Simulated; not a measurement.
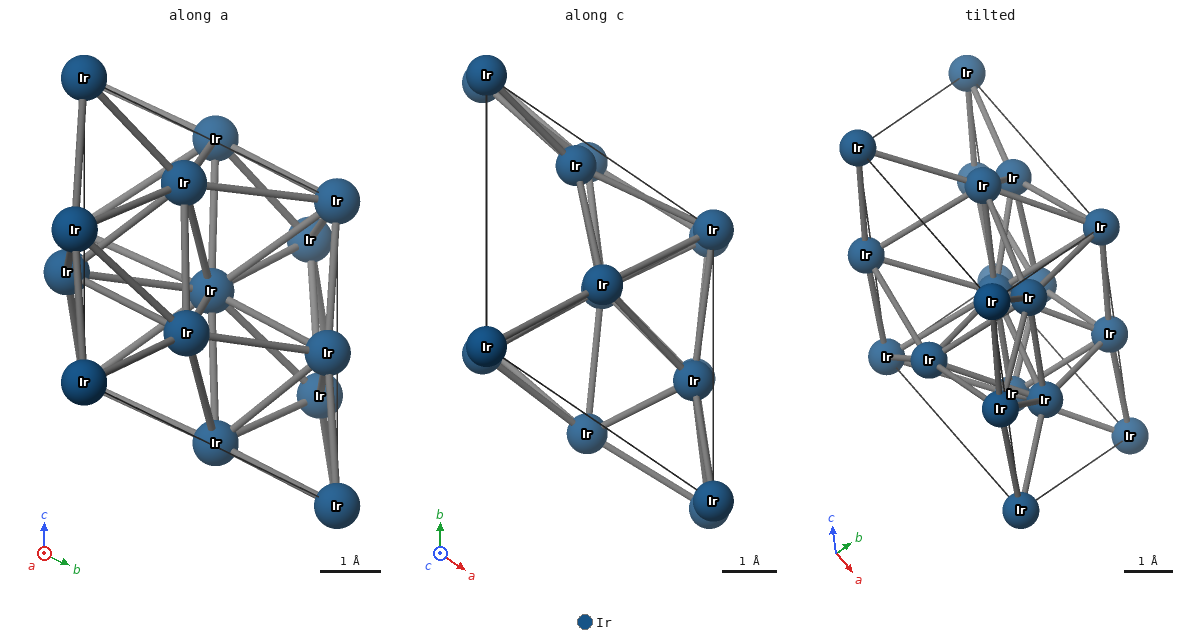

View along the a axis, along the c axis and slightly off an axis, drawn as a ball-and-stick model. The unit cell is outlined; an atom on or near a face, edge or corner is repeated at each equivalent position. Cell: a = 5.321 Å, b = 5.301 Å, c = 5.228 Å, α = 105.52°, β = 103.69°, γ = 117.63°.

- The element is iridium.
- The structure is triclinic, space group P1.
- It is a distorted form of a primitive hexagonal structure, space group P6_3/mmc (No. 194) within 0.45 Å: hexagonal close-packed (Mg type).
- The cell holds eight atoms.

Its origin is a structure listed in the Materials Project. The cell was then strained or its atoms displaced on purpose. A calculation with the program used it as input.

At this level of theory the cell isn't at rest (compressed, at 13 GPa and force components up to 2.0 eV/Å), so its distances can differ from those at equilibrium, the more so the softer the solid.

The PBE single point behind this (8 atoms in its input) took 60 s of wall time on one thread of Intel Xeon at 2.7 GHz, with a peak memory of 0.9 GiB. The host was shared, so the time is rough. The program was a development build.
